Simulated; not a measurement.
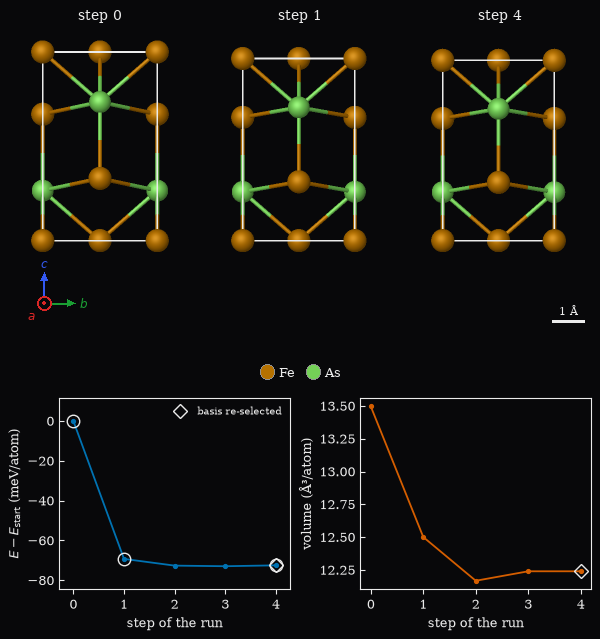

Frames of a relaxation of a crystal of Fe₂As (built on the Fe2As-type type), marked on the history of the run. A ball-and-stick model of the cell of the calculation, seen along the a axis.

Method: DFT PBEsol, scalar-relativistic, plane waves, PAW. (plane-wave cutoff 420 eV; k-point mesh 8 × 8 × 6; occupations gaussian; smearing width 0.05 eV; collinear spin; cell and atoms relaxed; force threshold 0.01 eV/Å; at most 60 steps)

Question: What happens along the run?

Answer: Over 3 accepted moves (4 points after the start) the energy falls by 72.5 meV per atom. The largest force component goes from 0.44 to 0.0071 eV/Å. The pressure goes from −15.36 to 0.04 GPa. The SCF was repeated once at an unchanged geometry on a basis and grid sized afresh for the cell, which shifted the energy by 0.4 meV per atom at most. The largest moves relative to the cell, 0.042 Å, are those of Fe atoms. By element the largest moves are Fe 0.042 Å, As 0.022 Å. Cell: a = b 3.664 → 3.569 Å (−2.6 %), c 6.033 → 5.765 Å (−4.4 %). Volume −9.3 %. Some distances before and after: Fe–Fe 2.705 → 2.578 Å, As–Fe 2.443 → 2.356 Å, As–Fe 2.620 → 2.543 Å, Fe–Fe 2.591 → 2.524 Å. Bond angles that change, for instance: As–Fe–As 162.8° → 166.0°. The space group stays P4/nmm (No. 129). Energy changes below include the shifts from bases selected anew. From step 0 to 1: Fe atoms move most (0.04 Å), volume −7.4 %, energy −69.2 meV per atom. From step 1 to 4: volume −2.1 %, energy −3.2 meV per atom.

The PBEsol cell relaxation behind this (6 atoms in its input) took 80 s of wall time on 4 threads of Intel Xeon Platinum 8259CL (Skylake/Cascade Lake), with a peak memory of 0.89 GiB. Launch command: `dft run input.yaml --threads 4 --pin off --max-ram 7168MiB --backend cpu --events-out ev --progress --plain --runs-dir out`. The host was shared with other jobs. The program was a development build.
